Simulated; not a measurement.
Consider Te.

```yaml
crystal:
  lattice:
    - [8.46820, 0.00000, 0.00000]
    - [0.00000, 4.74240, 0.00000]
    - [-0.13045, 0.00000, 4.03650]
  atoms:
    - { symbol: Te, position: [0.17600, 0.50000, 0.67500] }
    - { symbol: Te, position: [0.67600, 0.00000, 0.67500] }
    - { symbol: Te, position: [0.32400, 0.00000, 0.32500] }
    - { symbol: Te, position: [0.82400, 0.50000, 0.32500] }
    - { symbol: Te, position: [0.00000, 0.00000, 0.00000] }
    - { symbol: Te, position: [0.50000, 0.50000, 0.00000] }
```

Space group C2/m; changed on purpose from its base cell (zz strain of +2 %, PAW files); not relaxed (largest force 0.4 eV/Å); computed pressure about 4 GPa in this cell.

Method: DFT, LDA, PAW with the program's default frozen-core files, scalar-relativistic.

> Predict the valence pseudo-density and electron localisation function between the atoms.

Te–Te (3.00 Å): the density is about 0.3 e/Å³ at the midpoint; the ELF peaks at about 0.55 in the valence shell of Te, 1.2 Å from its nucleus, and is about 0.50 at the midpoint.

> Does the calculation make it a metal, or give it a gap?

It has no gap at the Fermi level in this calculation.

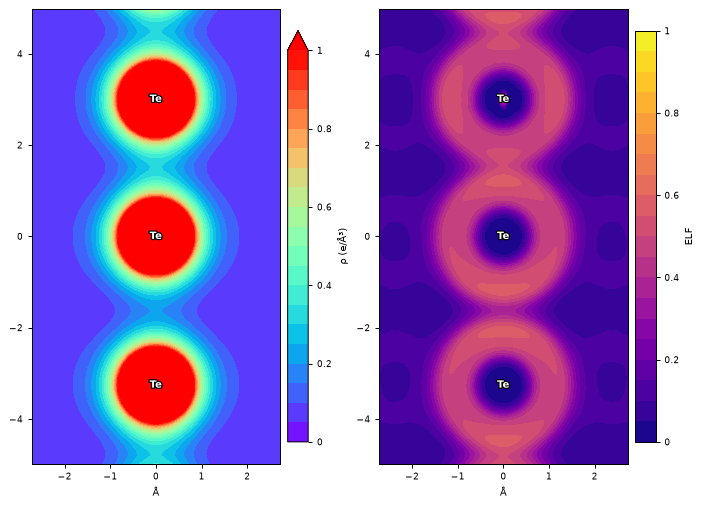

Computed valence pseudo-density and electron localisation function on the (101̄) plane of the conventional cell, in this order. 

The run behind this (3 atoms in its input) took 7 s of wall time on one thread of AMD EPYC 9R45 (Zen 5), with a peak memory of 0.58 GiB. Command: `dft run input.yaml --threads 1 --pin off --max-ram 6144MiB --backend cpu --events-out ev --progress --plain --runs-dir out`. The host was shared, and the program was a development build.
